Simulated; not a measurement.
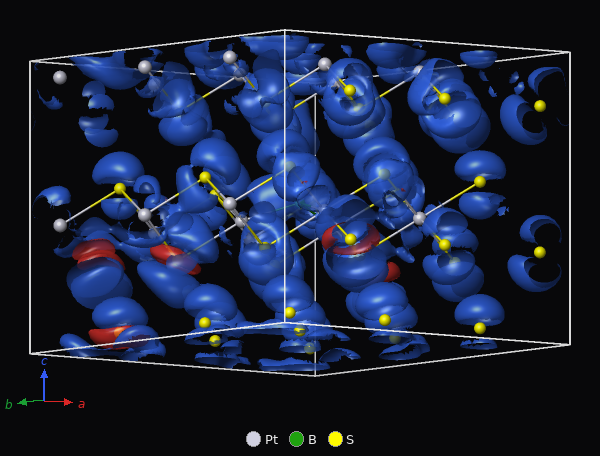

B on a sulfur site in PtS2 (54-site supercell, charge −1 at the neutral defect's positions). Change of density from the neutral defect, for each electron added, positive where density is gained: blue surfaces at +0.0015 and red ones at −0.0015 1/Å³, in the supercell (defect at the centre) seen at an oblique angle (the regions close to the nuclei are left out). Cores are masked to 0.9 Å (Pt), 0.7 Å (B) and 0.7 Å (S).

Host space group P-3m1; k mesh 3×3×1, Gaussian smearing of 0.05 eV; spin-polarised; the charge is compensated by a uniform background, with no correction for the cell's size. The B atom has relaxed 0.5 Å away from where it was put; distances are from its end position. The defect started at one place with small seeded moments; other sites and spin states weren't tried.

All numbers below come from an electronic-structure code, DFT PBE, scalar-relativistic, plane waves, PAW.

Core electrons are frozen (PAW), so the fields are smoothed inside the atomic spheres.

Question: Does the defect hold the charge?

Answer: The map is the change of the whole density, so it holds the host's screening as well as the carrier: under 10 % of it stands above the even share that like atoms far from the site hold, and under 10 % lies on the four atoms within 2.1 Å of the site, out of 54.
- Shares are sums over atomic cells sized by the Bader volumes.
- Neither charge state keeps a moment in this calculation; in the one with an odd electron count both spins share partly filled bands, which isn't shown to be the ground state.
- The neutral cell has no gap at its Fermi level: its highest electrons sit in a partly filled band, so moments needn't be whole; PBE's narrow gaps, its spreading of carriers and the small cell can add to this.

Run times: 6.4 min (charged defect), 15 s (perfect supercell) and 7.6 min (neutral defect), on 8 threads of Arm Neoverse N1 (shared host).
